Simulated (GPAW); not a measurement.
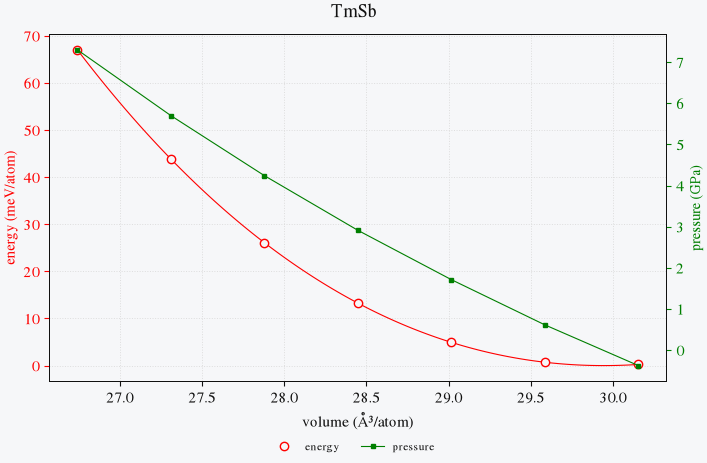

The picture above shows the energy and pressure against volume for TmSb, space group Fm-3m (No. 225).

Cell as given: a = 4.317 Å, b = 4.317 Å, c = 4.317 Å, α = 60.00°, β = 60.00°, γ = 60.00°; 2 atoms.

Computed with GPAW 26.7.0: PAW DFT in plane waves, on a grid or in atomic orbitals, collinear spins; energies at scaled volumes of the given cell, shape and fractions fixed, counted from the fit's minimum, third-order Birch-Murnaghan fit. Level: r2SCAN with D4, collinear spin.

- k mesh: 5×5×5
- occupations: Fermi–Dirac
- smearing width: 0.05 eV
- potentials: GPAW PAW data sets (gpaw data 1.2.1)
- wave cutoff: 800 eV
- program settings: basis pw

Give the values behind the plot as a table.

| volume (Å³/atom) | energy (meV/atom) | pressure (GPa) |
| --- | --- | --- |
| 26.74 | 67.00 | 7.30 |
| 27.31 | 43.83 | 5.70 |
| 27.88 | 26.11 | 4.24 |
| 28.45 | 13.21 | 2.91 |
| 29.02 | 4.93 | 1.71 |
| 29.59 | 0.73 | 0.61 |
| 30.15 | 0.23 | −0.38 |

Note: compensation charges of f shells cut short; the fit and the printed pressures may not fully agree, or the minimum may lie near the end of the range; may lie on a higher state.

A run of the r2SCAN+D4 equation of state behind this (2 atoms in its input) took 33 min (wall time) on one thread of Arm Neoverse V1. The host was shared, so the time is rough.
